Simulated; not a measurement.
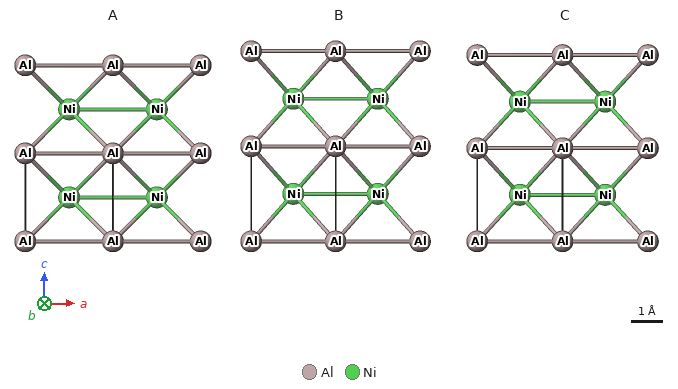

3 geometries from one relaxation of a crystal of AlNi (set up in Cmmm), in shuffled order. A ball-and-stick model of the cell of the calculation, repeated 2 × 1 × 2 with one cell outlined, seen along the b axis.

Method: DFT PBEsol, scalar-relativistic, plane waves, PAW. Settings: plane-wave cutoff 420 eV; k-point mesh 16 × 16 × 14; occupations gaussian; smearing width 0.1 eV; no spin polarisation; cell and atoms relaxed; force threshold 0.005 eV/Å; at most 80 steps.

Put them in the order of the run, from the start to the converged end.

Answer. B, C, A. They are steps 0, 1, 7, at +22.0 meV per atom, +12.8 meV per atom relative to the last. No atom moves by more than 0.005 Å relative to the cell. The volume changes by −0.1 %, with a = b 2.752 → 2.859 Å (+3.9 %), c 3.099 → 2.869 Å (−7.4 %), γ 90.4° → 90.0°. Near-neighbour distances that change, for instance: Al–Al 2.752 → 2.859 Å, Ni–Ni 2.752 → 2.859 Å, Al–Ni 2.493 → 2.479 Å. Within 0.06 Å the space group is P4/mmm at the start and Pm-3m at the end; at a tighter tolerance it can be lower. The energy falls by 22.0 meV per atom in 5 accepted moves (7 points after the start). All forces vanish by symmetry, so only the cell relaxes. Pressure: 0.35 GPa at the start and 0.00 GPa at the end. The SCF was repeated twice at an unchanged geometry on a basis and grid sized afresh for the cell, which shifted the energy by 0.3 meV per atom at most. Cost: 27 s on 2 threads of Intel(R) Xeon(R) 6975P-C (Granite Rapids), with other jobs on the host, peak memory 0.56 GiB.

Limits of the set-up: an element that often carries a moment was run without spin polarisation.
